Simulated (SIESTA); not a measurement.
# A series of single points on HfB₂

System: HfB₂ (P6/mmm, 3 atoms in the cell).
Method: Kohn-Sham DFT of a periodic cell, PBEsol, PseudoDojo 0.4 standard, converted to PSML, no spin polarisation (SIESTA 5.4.2).

The 7 runs differ only in the geometry, by an even scaling of the cell at fixed fractional positions. The structure derives from an entry of the Crystallography Open Database.

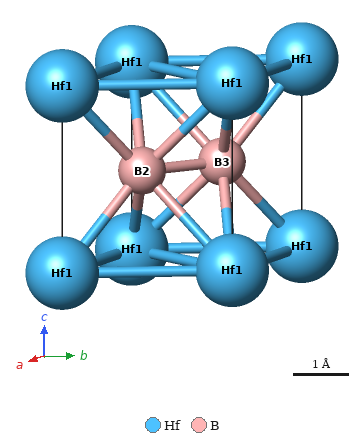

Figure 1. The structure of run 4 (ball-and-stick view of the cell of the calculation, seen slightly off an axis; atoms are numbered from 1 in the order of the input). An atom can appear more than once, as a periodic image.

### Input of run 4
```
SystemName                      HfB2
SystemLabel                     HfB2
NumberOfSpecies                 2
NumberOfAtoms                   3
%block ChemicalSpeciesLabel
  1  72 Hf
  2   5 B
%endblock ChemicalSpeciesLabel

LatticeConstant                 1.0 Ang
%block LatticeVectors
     3.1400000000     0.0000000000     0.0000000000
    -1.5700000000     2.7193197679     0.0000000000
     0.0000000000     0.0000000000     3.4800000000
%endblock LatticeVectors
AtomicCoordinatesFormat         Fractional
%block AtomicCoordinatesAndAtomicSpecies
     0.0000000000     0.0000000000     0.0000000000  1  Hf
     0.6666666667     0.3333333333     0.5000000000  2  B
     0.3333333333     0.6666666667     0.5000000000  2  B
%endblock AtomicCoordinatesAndAtomicSpecies

%block kgrid.MonkhorstPack
   10   0   0  0.0
    0  10   0  0.0
    0   0   8  0.0
%endblock kgrid.MonkhorstPack
XC.Functional                   GGA
XC.Authors                      PBEsol
PAO.BasisSize                   DZP
PAO.EnergyShift                 0.003 Ry
Mesh.Cutoff                     800 Ry
OccupationFunction              FD
ElectronicTemperature           0.05 eV
MaxSCFIterations                120
SCF.MustConverge                false
SCF.Mixer.Method                Pulay
SCF.Mixer.Weight                0.25
SCF.Mixer.History               8
SCF.DM.Tolerance                5.0e-05
SCF.H.Tolerance                 1.0e-03 eV
WriteForces                     true
Charge.Mulliken                 end
Charge.Hirshfeld                end
Charge.Voronoi                  end
SaveRho                         true
SaveElectrostaticPotential      true
%block PAO.Basis
  Hf 5
  n=5 0 2
    3.241 0.000
  n=6 0 2
    8.114 0.000
  n=5 1 2
    3.929 0.000
  n=6 1 1
    8.114
  n=5 2 2
    7.842 0.000
%endblock PAO.Basis
```

Command:
```bash
siesta < HfB2.fdf > HfB2.out 2>&1
```

Run 6 has the same physical settings and fractional positions; its lattice vectors (Å) are:
```
   3.181321    0.000000    0.000000
  -1.590660    2.755104    0.000000
   0.000000    0.000000    3.525795
```

### Results, with one run withheld

| run | volume per atom (Å³) | free energy per atom, from the lowest run given (meV) | pressure (GPa) |
| --- | --- | --- | --- |
| 1 | 9.311 | 20.72 | 14.77 |
| 2 | 9.509 | 6.56 | 8.25 |
| 3 | 9.707 | 0.00 | 2.48 |
| 4 | 9.905 | 0.31 | −2.88 |
| 5 | 10.103 | 6.93 | −7.72 |
| 6 | 10.301 | ? | ? |
| 7 | 10.499 | 36.55 | −15.97 |

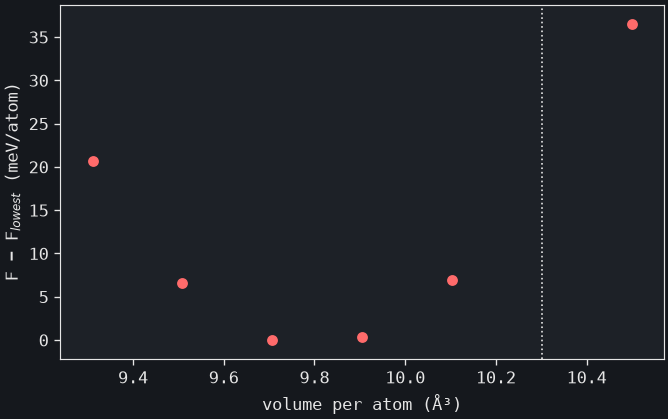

Figure 2. Free energy per atom of the runs given; the dotted line marks run 6.

Fit the runs given and predict run 6.

A cubic polynomial in V^(−2/3) (the Birch–Murnaghan form), fitted to the 6 runs given, misses them by at most 0.02 meV per atom. With x = V^(−2/3) − 0.21798 Å⁻², it reads F = −0.58705 − 348.52 x + 3.8059e+05 x² − 1.1578e+05 x³ (meV per atom). At run 6 it gives 19.16 meV per atom, and the run itself gives 19.19. The slope of the fit gives a pressure −dF/dV of −12.06 GPa there, and the run prints −12.03 GPa. The fit has its minimum at 9.795 Å³ per atom, where V d²F/dV² gives 264 GPa. Cell shape and fractional positions are held, so this is the stiffness under even scaling; the relaxed bulk modulus wasn't computed.

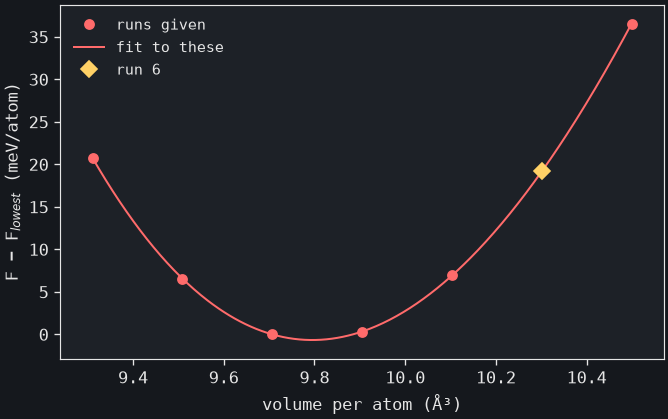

Figure 3. The fit and the withheld run.

### Some lines of the output (run 6)
```
[...]
outcell: Cell volume (Ang**3)        :     30.9031
stepf: Fermi-Dirac step function
siesta: Etot    =     -1693.809656
siesta: FreeEng =     -1693.814044
        iscf     Eharris(eV)        E_KS(eV)     FreeEng(eV)     dDmax    Ef(eV) dHmax(eV)
siesta: E_KS(eV) =            -1696.7539
siesta: E_KS - E_eggbox =     -1696.7539
siesta: Etot    =     -1696.753918
siesta: FreeEng =     -1696.756602
siesta:         Fermi =      -6.212810
siesta: Cell volume =         30.903133 Ang**3
    Orbital volume contribution        =           3.508859 eV
```

Notes: Points of doubt noted for this run: mulliken charges mean little with such far-reaching orbitals. Spin–orbit coupling is left out, which matters for Hf. With a small basis of atomic orbitals these values can differ much from converged plane-wave results.

Run times: 7 timed runs behind this (PBEsol single point; inputs of 3 atoms) needed 1.8 to 2.2 min of wall time each (median 2.1 min), on one thread of Intel Xeon 6975P-C (Granite Rapids). Launch command of the longest: `siesta HfB2.fdf > HfB2.out 2>&1`. The hosts were shared with other jobs.
